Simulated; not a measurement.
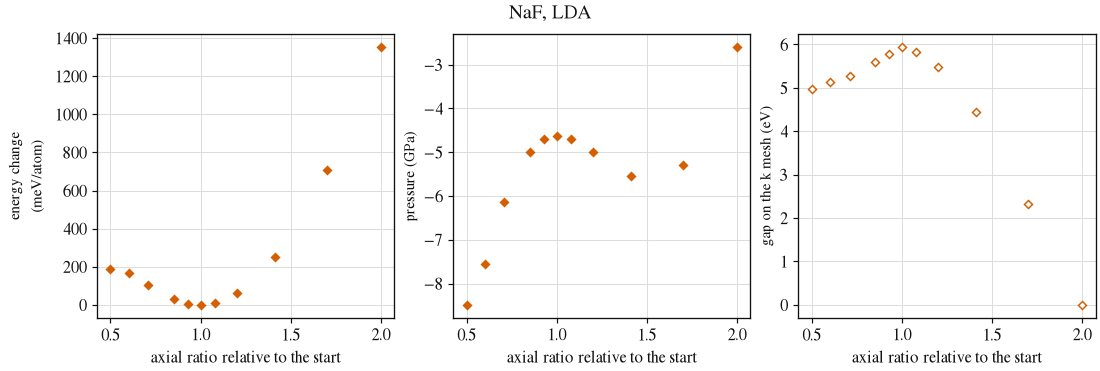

Computed with an electronic-structure code: deformation of a crystal at fixed volume, lengths along the axis scaled against those across it, fractional coordinates fixed, by plane-wave density functional theory with PAW datasets, free energies less that of the undisturbed cell, pressure positive in compression; scalar-relativistic. Level: LDA, no spin polarisation.

- wave cutoff: 420 eV
- k mesh: 4×4×4
- occupations: Gaussian
- smearing width: 0.05 eV
- k shift: (0, 0, 0) (mesh steps)
- start: as given
- path: trigonal
- axis direction: (0.5774, 0.5774, 0.5774) (Cartesian unit vector)

The given structure:
```
CELL_PARAMETERS angstrom
0.00000 2.32330 2.32330
2.32330 0.00000 2.32330
2.32330 2.32330 0.00000
ATOMIC_POSITIONS crystal
Na 0.00000 0.00000 0.00000
F 0.50000 0.50000 0.50000
```

Caption: Energy change, pressure and gap on the k mesh against relative axial ratio for NaF, space group Fm-3m (No. 225).

The energy change is 189 meV/atom at relative axial ratio 0.50 and 1352 meV/atom at 2.00; the lowest computed point is at relative axial ratio 1.00 (0 meV/atom), in a single well. The pressure goes from −8.487 GPa at relative axial ratio 0.50 to −2.602 GPa at 2.00, not monotonically. The gap on the k mesh is zero at relative axial ratio 2.00 and open elsewhere, at most 5.934 eV at 1.00.

Limits of the calculation: coarse k mesh; gap closes along the scan on a mesh chosen for the insulator; reference crystal is not relaxed.

Timing: 11 of the runs behind this (LDA single point; inputs of 2 atoms) needed 0.82 to 1 s of wall time each (median 0.93 s), on one thread of Arm Neoverse N1. Launch command: `dft run input.yaml --threads 1 --pin off --max-ram 1536MiB --backend cpu --events-out ev --progress --plain --runs-dir out`. The hosts were shared, so the times are rough. The program was a development build.
